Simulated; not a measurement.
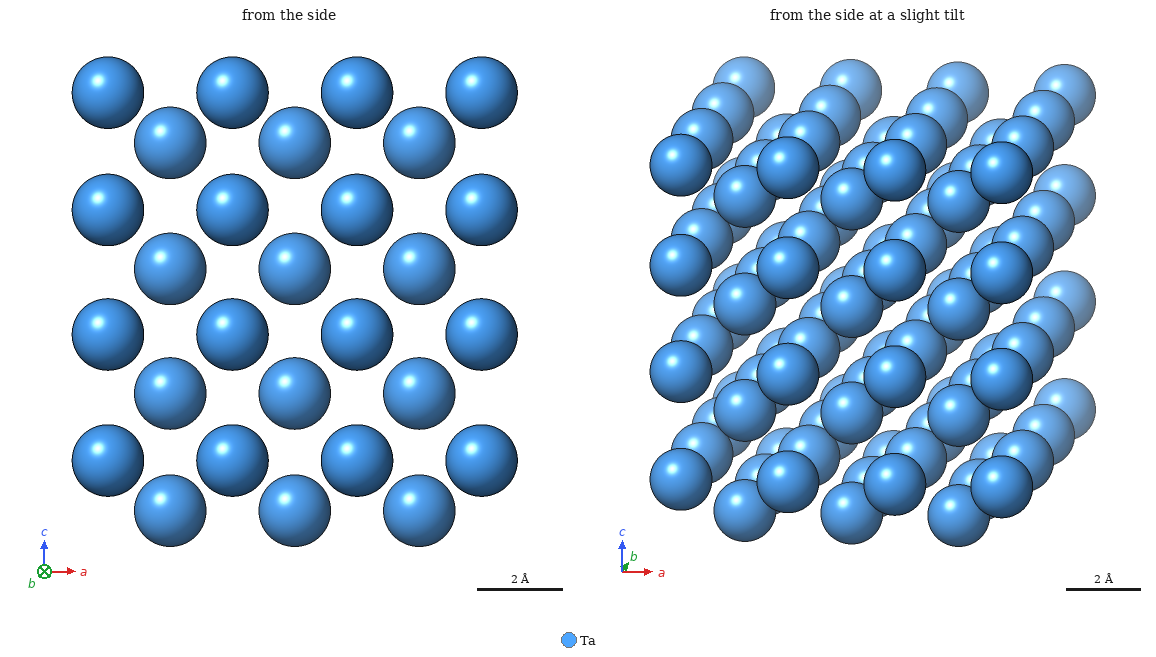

A spheres-only picture of a periodic slab, seen from the side and from the side at a slight tilt. The surface normal points up in side views; the vacuum is left out. 3×3 cells are drawn in the plane, with atoms at the edges repeated.

The cell holds 8 Ta. The slab was cut from bulk Ta (Fm-3m).

> Read the thickness off the scale bar.

About 10 Å from the lowest to the highest atom.

> What layers make up the slab, from top to bottom?

Eight planes: Ta / Ta / Ta / Ta / Ta / Ta / Ta / Ta.

> Which (hkl) is this?

(1 1 0).

The numbers come from DFT PBEsol, scalar-relativistic, plane waves, PAW, using E_cut = 420 eV, the zone sampled with 12×8×1 points, Gaussian smearing of 0.1 eV, no spin polarisation.

> Predict the work functions of both surfaces.

3.94 eV on both faces.

It derives from a structure based on an entry of the Crystallography Open Database, from which, or from its relaxed cell, a slab was cut. The atoms were relaxed in a fixed cell with DFT PBEsol, scalar-relativistic, plane waves, PAW.

The PBEsol relaxation behind this (8 atoms in its input) took 4.6 min (wall time) on one thread of Arm Neoverse V2, with a peak memory of 0.76 GiB. Command: `dft run input.yaml --threads 1 --pin off --max-ram 2560MiB --backend cpu --events-out ev --progress --plain --runs-dir out`. The host was shared with other jobs. The program was a development build.
